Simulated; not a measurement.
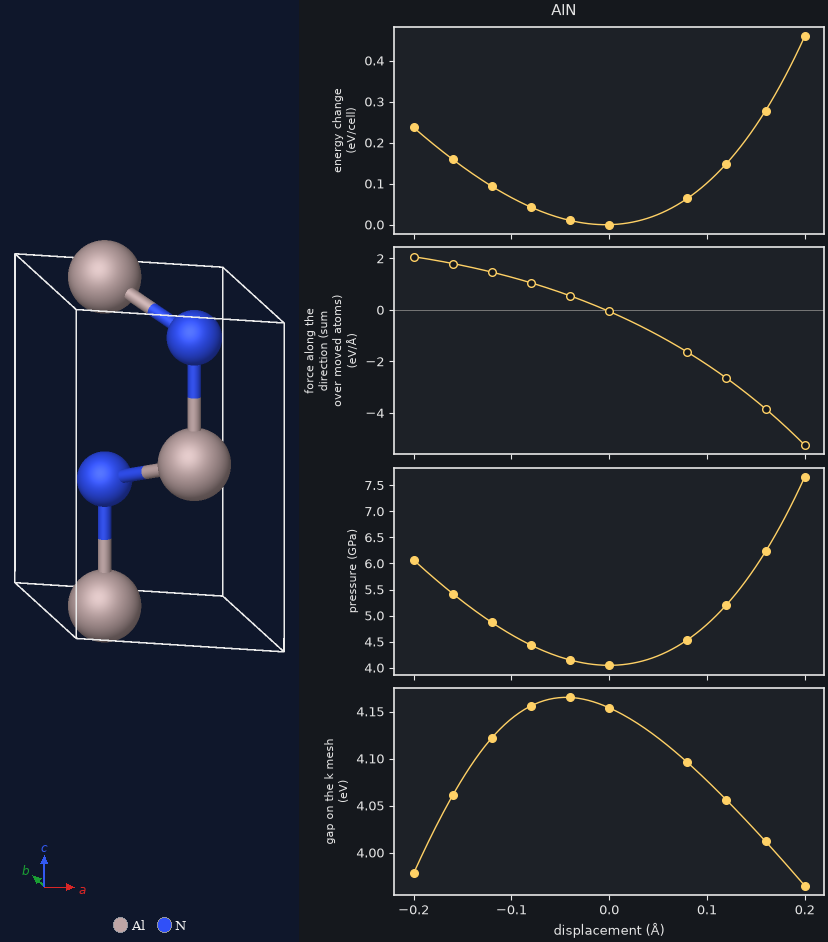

Plotted: energy change, force along the direction (sum over moved atoms), pressure and gap on the k mesh against displacement for AlN, space group P6_3mc (No. 186). The cell is drawn beside the plot.

The given structure:
```yaml
crystal:
  lattice:
    - [3.11100, 0.00000, 0.00000]
    - [-1.55550, 2.69421, 0.00000]
    - [0.00000, 0.00000, 4.97800]
  atoms:
    - { symbol: Al, position: [0.33333, 0.66667, 0.00000] }
    - { symbol: Al, position: [0.66667, 0.33333, 0.50000] }
    - { symbol: N, position: [0.33333, 0.66667, 0.38500] }
    - { symbol: N, position: [0.66667, 0.33333, 0.88500] }
```

Calculation: one atom of a crystal moved along a line, all else fixed, by plane-wave density functional theory with PAW datasets, free energies less that of the undisturbed cell, pressure positive in compression; scalar-relativistic. Level: PBE, no spin polarisation.

```json
{"setting": "wave cutoff", "value": "420 eV"}
{"setting": "k mesh", "value": "12×12×6"}
{"setting": "occupations", "value": "Gaussian"}
{"setting": "smearing width", "value": "0.05 eV"}
{"setting": "k shift", "value": "(0, 0, 0) (mesh steps)"}
{"setting": "start", "value": "as given"}
{"setting": "moved atom", "value": "3"}
{"setting": "direction", "value": "(-0.8251, -0.4764, 0.3037) (Cartesian unit vector)"}
```

> Is the starting structure at a minimum along this coordinate?

Yes: the energy rises on both sides of the starting structure, which is therefore a minimum along this path.

> How does the force along the direction (sum over moved atoms) vary with displacement?

It falls from 2.07 eV/Å at displacement −0.20 Å to −5.24 eV/Å at 0.20 Å, and changes sign near 0.00 Å.

> Read off the course of the pressure.

It goes from 6.068 GPa at displacement −0.20 Å to 7.658 GPa at 0.20 Å, not monotonically, with a low of 4.047 GPa at 0.00 Å.

> What happens to the gap?

It stays open and runs from 3.978 eV at displacement −0.20 Å to 3.965 eV at 0.20 Å, with its largest value, 4.165 eV, at −0.04 Å.

> What does the calculation give for the harmonic force constant k (E = k x²/2 near the start)?

16.6 eV/Å².

Note: reference crystal is not relaxed.

Run times: 10 of the runs behind this (PBE single point; inputs of 4 atoms) needed 3.7 to 6.6 s of wall time each (median 4.7 s), on 1 to 2 threads of Arm Neoverse V2. Launch command of the longest: `dft run input.yaml --threads 2 --pin off --max-ram 5120MiB --backend cpu --events-out ev --progress --plain --runs-dir out`. The hosts were shared, so the times are rough. The program was a development build.
